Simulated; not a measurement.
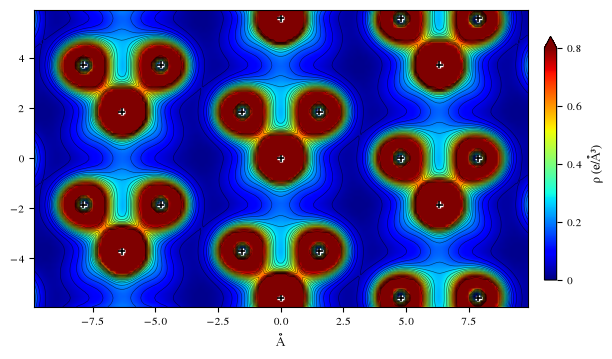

The valence pseudo-density on a plane through atoms (crosses mark nuclei in the plane).

These are results of DFT, PBE, plane waves, PAW, not measurements.

Candidates:
A. WS₂, a = 3.22 Å, b = 3.22 Å, c = 18.99 Å, α = 90.00°, β = 90.00°, γ = 120.00°. Space group R3m; started from the 3R (MoS2) bulk prototype, which need not be the ambient phase; changed on purpose from its base cell (hydrostatic strain +1.5%).
B. TiO₂, a = 5.21 Å, b = 5.47 Å, c = 9.58 Å, α = 90.00°, β = 90.00°, γ = 90.00°. Space group Fddd; started from the measured structure prototype, which need not be the ambient phase; changed on purpose from its base cell (shear xy strain -5.0%); computed pressure about 5 GPa in this cell; computed without spin polarisation.
C. InSe, a = 11.43 Å, b = 4.11 Å, c = 4.68 Å, α = 90.00°, β = 109.78°, γ = 90.00°. Space group C2/m; a structure from a database of computed crystals, not necessarily the ambient phase; started from the database structure prototype, which need not be the ambient phase; changed on purpose from its base cell (uniaxial x strain -2.8%); computed pressure about 4 GPa in this cell.

Q: Which system is this?

A: Candidate A: WS₂ on the (110) plane of the conventional cell, which holds W and S. W–S (2.42 Å): ρ is about 0.62 e/Å³ halfway.

Timing: 3 timed runs behind this (PBE single point; inputs of 3 to 6 atoms) needed 14 to 20 s of wall time each, on 4 threads of AMD EPYC (Zen 3) or Intel Xeon at 2.5 GHz (Skylake/Cascade Lake). Launch command: `dft run input.yaml --threads 4 --pin off --max-ram 4608MiB --backend cpu --events-out ev --progress --plain --runs-dir out`. The hosts were shared, and the program was a development build.
